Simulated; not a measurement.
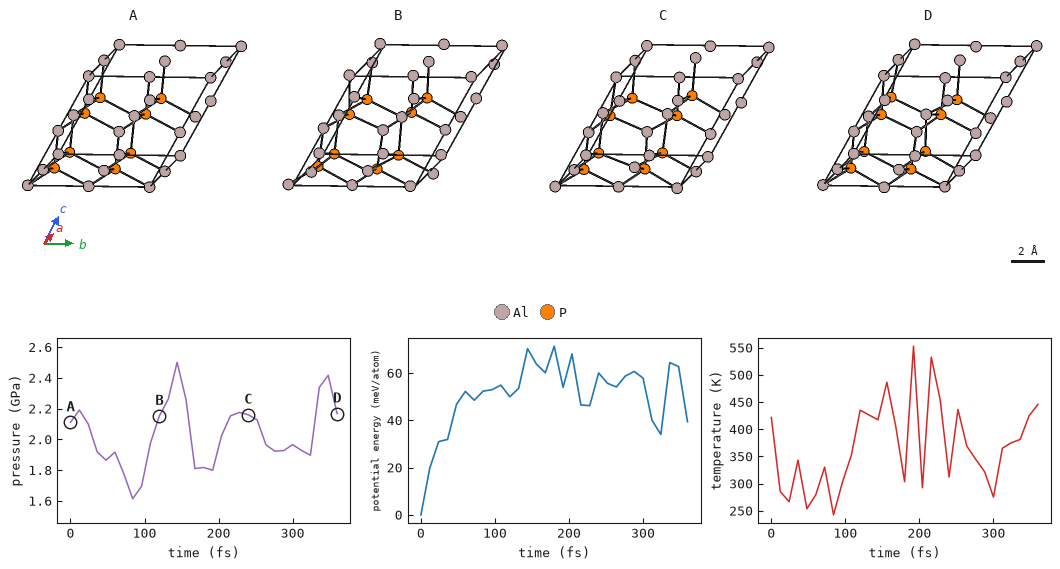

First-principles dynamics of a 16-atom cell of AlP (set up in F-43m), 360 fs long. Frames (A at 0 fs, B at 120 fs, C at 240 fs, D at 360 fs) and the history of the run. Style: ball-and-stick. Shown: the reduced simulation cell, from a free direction. Bonds to atoms that aren't drawn are left out. Lengths and directions refer to the drawn axes.

Level of theory: DFT PBE, scalar-relativistic, plane waves, PAW. Settings: plane-wave cutoff 420 eV; k-point mesh 2 × 2 × 2; Fermi-Dirac smearing 0.0388 eV; volume 1.01 times that of the reference crystal; Langevin thermostat (NVT); set temperature 450 K; time step 12 fs; friction 0.02 per fs.

Input
```yaml
crystal:
  lattice:
    - [-5.4691097676, 5.4691097676, 0.0]
    - [-5.4691097676, 0.0, 5.4691097676]
    - [0.0, 5.4691097676, 5.4691097676]
  atoms:
    - { symbol: Al, position: [0.0, 0.0, 0.0] }
    - { symbol: Al, position: [0.5, 0.0, 0.0] }
    - { symbol: Al, position: [0.0, 0.5, 0.0] }
    - { symbol: Al, position: [0.0, 0.0, 0.5] }
    - { symbol: Al, position: [0.5, 0.5, 0.0] }
    - { symbol: Al, position: [0.5, 0.0, 0.5] }
    - { symbol: Al, position: [0.0, 0.5, 0.5] }
    - { symbol: Al, position: [0.5, 0.5, 0.5] }
    - { symbol: P, position: [0.625, 0.625, 0.125] }
    - { symbol: P, position: [0.125, 0.625, 0.125] }
    - { symbol: P, position: [0.625, 0.125, 0.125] }
    - { symbol: P, position: [0.625, 0.625, 0.625] }
    - { symbol: P, position: [0.125, 0.125, 0.125] }
    - { symbol: P, position: [0.125, 0.625, 0.625] }
    - { symbol: P, position: [0.625, 0.125, 0.625] }
    - { symbol: P, position: [0.125, 0.125, 0.625] }
basis:
  ecutwfc: 420
kpoints:
  mp_grid: { grid: [2, 2, 2], shift: [0.5, 0.5, 0.5] }
hamiltonian:
  xc: pbe
scf:
  occupations: { method: fermi_dirac, width: 0.0388 }
  lower_state_search: "off"
  convergence: { dr2_threshold: 1.0e-07 }
output:
  forces: true
  stress: true
md:
  timestep: 12.0
  n_steps: 30
  ensemble: nvt_langevin
  temperature: 450.0
  initial_velocities: maxwell_boltzmann
  seed: 69140
  friction: 0.02
```

Command:
```bash
dft run input.yaml --threads 4 --pin off --max-ram 5120MiB --backend cpu --events-out ev --progress --plain --runs-dir out
```

What do the frames and curves show?

Answer. Root-mean-square distances from the starting positions over the second half, with the common drift of all atoms taken out: Al 0.18 Å, P 0.16 Å. That is small against the typical shortest distance between atoms in the first frame, about 2.4 Å: the atoms vibrate about their sites and the arrangement holds. The mean temperature in the second half is 387 K (standard deviation 80 K). The potential energy in the second half lies on average 54.6 meV per atom above the first frame. The mean pressure there is 2.0 GPa. The time step of 12 fs is long for the fastest vibrations here (lightest element aluminium).

The PBE dynamics run behind this (16 atoms in its input) took 27 s on 4 threads (processor not recorded). The program was a development build.
